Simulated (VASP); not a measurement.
Geometry relaxation, with input and output: LiTaO$_{3}$ (part 1 of 3)

System: LiTaO$_{3}$ (10 atoms in the cell).
Method: Kohn-Sham DFT of a periodic cell, PBE, VASP PAW PBE potentials, soft, no spin polarisation (VASP 6.6.1).

The structure derives from an entry of the Crystallography Open Database.

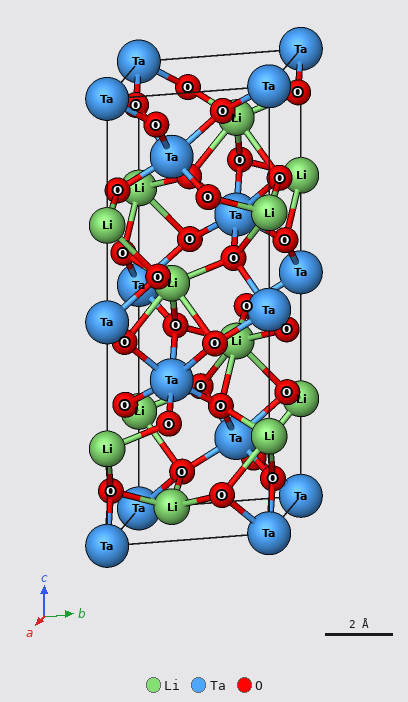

Fig. 1: The structure as given in the input (ball-and-stick view of the cell 3 times as large as that of the calculation, set on its symmetry axes, seen slightly off an axis). Near neighbours in the crystal (not all of them lie inside the picture): Li has 6 O at 2.06 to 2.29 Å; Ta has 6 O at 1.92 to 2.07 Å; O has 2 Li at 2.06 to 2.29 Å and 2 Ta at 1.92 to 2.07 Å.

### INCAR
```
SYSTEM = LiTaO3
  PREC = Accurate
  ENCUT = 300
  EDIFF = 1E-7
  ISMEAR = 0
  SIGMA = 0.03
  LREAL = .False.
  LASPH = .True.
  NELM = 80
  ALGO = Normal
  ISIF = 3
  LWAVE = .False.
  LCHARG = .False.
  GGA = PE
  IBRION = 2
  NSW = 90
  EDIFFG = -0.005
```

### KPOINTS
```
regular mesh
0
Gamma
  3 3 3
  0 0 0
```

### POSCAR
```
LiTaO3                                  
1.0
    2.5862604908      1.4931781906      4.6029122052
   -2.5862604908      1.4931781906      4.6029122052
   -0.0000000000     -2.9863563811      4.6029122052
  Li              Ta              O             
     2     2     6
Direct
     0.2827372561382078    0.2827372561382078    0.2827372561382078
     0.7827372561382079    0.7827372561382079    0.7827372561382079
     0.9996825682221386    0.9996825682221386    0.9996825682221386
     0.4996825682221385    0.4996825682221385    0.4996825682221385
     0.1198680321689218    0.3631628057920127    0.7256493376787223
     0.7256493376787223    0.1198680321689218    0.3631628057920127
     0.3631628057920127    0.7256493376787222    0.1198680321689218
     0.2256493376787220    0.8631628057920129    0.6198680321689216
     0.8631628057920129    0.6198680321689216    0.2256493376787221
     0.6198680321689216    0.2256493376787220    0.8631628057920129
```

Run on 4 threads of Intel Xeon @ 2.50GHz (Skylake/Cascade Lake), 64 GiB of memory available, shared host.

Launched with:
```bash
cat potpaw_PBE.64/Li_sv/POTCAR potpaw_PBE.64/Ta_pv/POTCAR potpaw_PBE.64/O_s/POTCAR > POTCAR
mpirun -np 4 vasp_std > vasp.out
```

### OSZICAR
```
N       E                     dE             d eps       ncg     rms          rms(c)
DAV:   1     0.433708489891E+03    0.43371E+03   -0.25907E+04   504   0.116E+03
DAV:   2    -0.752776365989E+02   -0.50899E+03   -0.49795E+03   552   0.400E+02
DAV:   3    -0.101549649151E+03   -0.26272E+02   -0.26221E+02   672   0.851E+01
DAV:   4    -0.102482794917E+03   -0.93315E+00   -0.93252E+00   688   0.131E+01
DAV:   5    -0.102527038679E+03   -0.44244E-01   -0.44244E-01   616   0.162E+00    0.535E+01
DAV:   6    -0.856268683160E+02    0.16900E+02   -0.78957E+01   552   0.581E+01    0.501E+01
DAV:   7    -0.855265542887E+02    0.10031E+00   -0.34566E+00   568   0.994E+00    0.331E+01
DAV:   8    -0.854448813551E+02    0.81673E-01   -0.12332E+00   560   0.698E+00    0.590E+00
DAV:   9    -0.854167126894E+02    0.28169E-01   -0.10214E-01   616   0.180E+00    0.118E+00
DAV:  10    -0.854154168915E+02    0.12958E-02   -0.19918E-02   608   0.925E-01    0.197E-01
DAV:  11    -0.854153303065E+02    0.86585E-04   -0.28751E-03   600   0.353E-01    0.109E-01
DAV:  12    -0.854154612483E+02   -0.13094E-03   -0.25580E-04   552   0.927E-02    0.100E-01
DAV:  13    -0.854154817785E+02   -0.20530E-04   -0.77712E-05   576   0.526E-02    0.116E-02
DAV:  14    -0.854154829825E+02   -0.12040E-05   -0.42035E-06   640   0.117E-02    0.769E-03
DAV:  15    -0.854154832020E+02   -0.21944E-06   -0.82317E-07   520   0.485E-03    0.137E-03
DAV:  16    -0.854154830769E+02    0.12508E-06   -0.81860E-08   368   0.238E-03    0.911E-04
DAV:  17    -0.854154830391E+02    0.37769E-07   -0.21057E-08   384   0.844E-04
   1 F= -.85415483E+02 E0= -.85415483E+02  d E =-.854155E+02
       N       E                     dE             d eps       ncg     rms          rms(c)
DAV:   1    -0.854160446164E+02   -0.56154E-03   -0.27333E-02   544   0.123E+00    0.412E-01
DAV:   2    -0.854155670705E+02    0.47755E-03   -0.17366E-03   536   0.253E-01    0.126E-01
DAV:   3    -0.854154773639E+02    0.89707E-04   -0.11452E-04   616   0.810E-02    0.494E-02
DAV:   4    -0.854154597599E+02    0.17604E-04   -0.51372E-05   568   0.445E-02    0.331E-02
DAV:   5    -0.854154574647E+02    0.22952E-05   -0.42782E-06   552   0.129E-02    0.440E-03
DAV:   6    -0.854154568941E+02    0.57057E-06   -0.54085E-07   520   0.386E-03    0.199E-03
DAV:   7    -0.854154567931E+02    0.10107E-06   -0.27614E-08   320   0.105E-03    0.112E-03
DAV:   8    -0.854154566731E+02    0.11993E-06   -0.13520E-08   312   0.657E-04    0.121E-04
DAV:   9    -0.854154566752E+02   -0.20900E-08   -0.37930E-09   288   0.344E-04
   2 F= -.85415457E+02 E0= -.85415457E+02  d E =0.263639E-04
       N       E                     dE             d eps       ncg     rms          rms(c)
DAV:   1    -0.854157074966E+02   -0.25082E-03   -0.85786E-03   544   0.690E-01    0.231E-01
DAV:   2    -0.854155579476E+02    0.14955E-03   -0.54677E-04   536   0.142E-01    0.706E-02
DAV:   3    -0.854155303262E+02    0.27621E-04   -0.35897E-05   616   0.454E-02    0.277E-02
DAV:   4    -0.854155265539E+02    0.37723E-05   -0.16053E-05   560   0.249E-02    0.185E-02
DAV:   5    -0.854155274332E+02   -0.87923E-06   -0.13310E-06   536   0.722E-03    0.245E-03
DAV:   6    -0.854155276955E+02   -0.26232E-06   -0.15593E-07   336   0.215E-03    0.946E-04
DAV:   7    -0.854155277687E+02   -0.73235E-07   -0.19105E-08   288   0.888E-04
   3 F= -.85415528E+02 E0= -.85415528E+02  d E =-.447296E-04
       N       E                     dE             d eps       ncg     rms          rms(c)
DAV:   1    -0.854155356450E+02   -0.79496E-05   -0.34769E-03   480   0.381E-01    0.558E-02
DAV:   2    -0.854155457521E+02   -0.10107E-04   -0.14394E-04   496   0.721E-02    0.179E-02
DAV:   3    -0.854155449583E+02    0.79380E-06   -0.30645E-06   672   0.113E-02    0.114E-02
DAV:   4    -0.854155447372E+02    0.22112E-06   -0.12121E-06   496   0.774E-03    0.301E-03
DAV:   5    -0.854155448149E+02   -0.77667E-07   -0.21652E-07   384   0.265E-03
   4 F= -.85415545E+02 E0= -.85415545E+02  d E =-.170462E-04
```

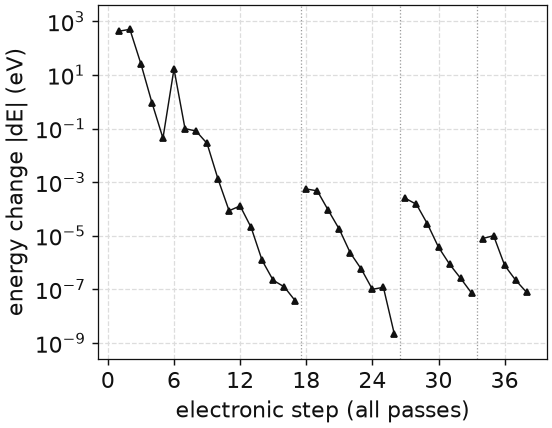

Fig. 2: Convergence of the self-consistent field: energy change |dE| against the electronic step. Each stretch between dotted lines is the SCF of one geometry step of a relaxation. The 4 ionic steps take 5 to 17 electronic steps each. The density is held fixed in the first few steps, and dE rises again when its update begins.

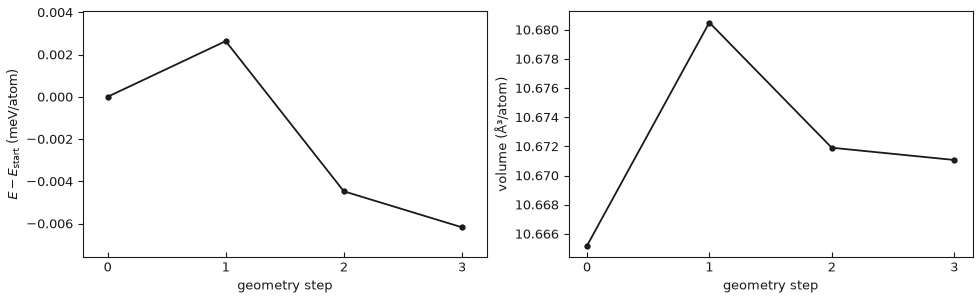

Fig. 3: Progress of the relaxation, step by step (steps are counted from 0). The energy falls by next to nothing (0.0 meV per atom) in 3 geometry steps. Largest force component: 0.013 eV/Å at the start, 0.0042 eV/Å at the end. The atoms keep their places relative to the cell (all moves are under 0.005 Å). Cell: a = b 5.173 → 5.174 Å (0.0 %), c stays at 13.809 Å. Volume +0.1 %. The space group stays R3c (No. 161). (Atoms are counted from 1 in the order of the input.)

### Parts of OUTCAR
```
SYSTEM = LiTaO3
   PREC = Accurate
   ENCUT = 300
   EDIFF = 1E-7
   ISMEAR = 0
   LREAL = .False.
   LASPH = .True.
   NELM = 80
   ISIF = 3
   GGA = PE
   IBRION = 2
   NSW = 90
   EDIFFG = -0.005

 ion  position               nearest neighbor table
   1  0.283  0.283  0.283-   9 2.06  10 2.06   8 2.06   5 2.29   6 2.29   7 2.29   4 3.00   3 3.07
                             3 3.07   3 3.07
   2  0.783  0.783  0.783-   5 2.06   6 2.06   7 2.06   9 2.29  10 2.29   8 2.29   3 3.00   4 3.07
                             4 3.07   4 3.07
   3  1.000  1.000  1.000-   7 1.92   6 1.92   5 1.92   8 2.07  10 2.07   9 2.07   2 3.00   1 3.07
                             1 3.07   1 3.07
   4  0.500  0.500  0.500-   8 1.92  10 1.92   9 1.92   7 2.07   6 2.07   5 2.07   1 3.00   2 3.07
                             2 3.07   2 3.07
   5  0.120  0.363  0.726-   3 1.92   2 2.06   4 2.07   1 2.29
   6  0.726  0.120  0.363-   3 1.92   2 2.06   4 2.07   1 2.29
   7  0.363  0.726  0.120-   3 1.92   2 2.06   4 2.07   1 2.29
   8  0.226  0.863  0.620-   4 1.92   1 2.06   3 2.07   2 2.29
   9  0.863  0.620  0.226-   4 1.92   1 2.06   3 2.07   2 2.29
  10  0.620  0.226  0.863-   4 1.92   1 2.06   3 2.07   2 2.29

  LATTYP: Found a trigonal (rhomboedric) cell.
 ALAT       =     5.4868137570
 COS(alpha) =     0.5556408896

  Lattice vectors:

 A1 = (   2.5862604908,   1.4931781906,   4.6029122052)
 A2 = (  -2.5862604908,   1.4931781906,   4.6029122052)
 A3 = (   0.0000000000,  -2.9863563811,   4.6029122052)

Analysis of symmetry for initial positions (statically):
=====================================================================
 Subroutine PRICEL returns:
 Original cell was already a primitive cell.

 Routine SETGRP: Setting up the symmetry group for a
 trigonal (rhombohedral) supercell.

 Subroutine GETGRP returns: Found  6 space group operations
 (whereof  3 operations were pure point group operations)
 out of a pool of 12 trial point group operations.

The static configuration has the point symmetry C_3 .
 The point group associated with its full space group is C_3v.

Analysis of symmetry for dynamics (positions and initial velocities):
=====================================================================
 Subroutine PRICEL returns:
 Original cell was already a primitive cell.

 Routine SETGRP: Setting up the symmetry group for a
 trigonal (rhombohedral) supercell.

 Subroutine GETGRP returns: Found  6 space group operations
 (whereof  3 operations were pure point group operations)
 out of a pool of 12 trial point group operations.

The dynamic configuration has the point symmetry C_3 .
 The point group associated with its full space group is C_3v.

 Subroutine INISYM returns: Found  6 space group operations
 (whereof  3 operations are pure point group operations),
 and found     1 'primitive' translations

----------------------------------------------------------------------------------------

                                     Primitive cell

  volume of cell :     106.6517

  direct lattice vectors                    reciprocal lattice vectors
     2.586260491  1.493178191  4.602912205     0.193329327  0.111618739  0.072417921
    -2.586260491  1.493178191  4.602912205    -0.193329327  0.111618739  0.072417921
     0.000000000 -2.986356381  4.602912205     0.000000000 -0.223237478  0.072417921

  length of vectors
     5.486813757  5.486813757  5.486813757     0.234689852  0.234689852  0.234689852

  position of ions in fractional coordinates (direct lattice)
     0.282737256  0.282737256  0.282737256
     0.782737256  0.782737256  0.782737256
     0.999682568  0.999682568  0.999682568
     0.499682568  0.499682568  0.499682568
     0.119868032  0.363162806  0.725649338
     0.725649338  0.119868032  0.363162806
     0.363162806  0.725649338  0.119868032
     0.225649338  0.863162806  0.619868032
     0.863162806  0.619868032  0.225649338
     0.619868032  0.225649338  0.863162806

  ion indices of the primitive-cell ions
   primitive index   ion index
                 1           1
                 2           2
                 3           3
                 4           4
                 5           5
                 6           6
                 7           7
                 8           8
                 9           9
                10          10

----------------------------------------------------------------------------------------

 KPOINTS: regular mesh

Automatic generation of k-mesh.
 Grid dimensions read from file:
 generate k-points for:    3    3    3

 Generating k-lattice:

  Cartesian coordinates                     Fractional coordinates (reciprocal lattice)
     0.064443109  0.037206246  0.024139307     0.333333333 -0.000000000  0.000000000
    -0.064443109  0.037206246  0.024139307    -0.000000000  0.333333333  0.000000000
     0.000000000 -0.074412493  0.024139307     0.000000000  0.000000000  0.333333333

  Length of vectors
     0.078229951  0.078229951  0.078229951

  Shift w.r.t. Gamma in fractional coordinates (k-lattice)
     0.000000000  0.000000000  0.000000000

 Subroutine IBZKPT returns following result:
 ===========================================

 Found      6 irreducible k-points:

 Following reciprocal coordinates:
            Coordinates               Weight
  0.000000  0.000000  0.000000      1.000000
  0.333333 -0.000000  0.000000      6.000000
  0.333333  0.333333  0.000000      6.000000
 -0.333333  0.333333  0.000000      6.000000
  0.333333  0.333333  0.333333      2.000000
 -0.333333  0.333333  0.333333      6.000000
```

The PBE cell relaxation behind this (10 atoms in its input) took 14 s (wall time) on 4 MPI ranks of Intel Xeon Platinum 8259CL (Skylake/Cascade Lake). The machine was shared, so the time is rough.
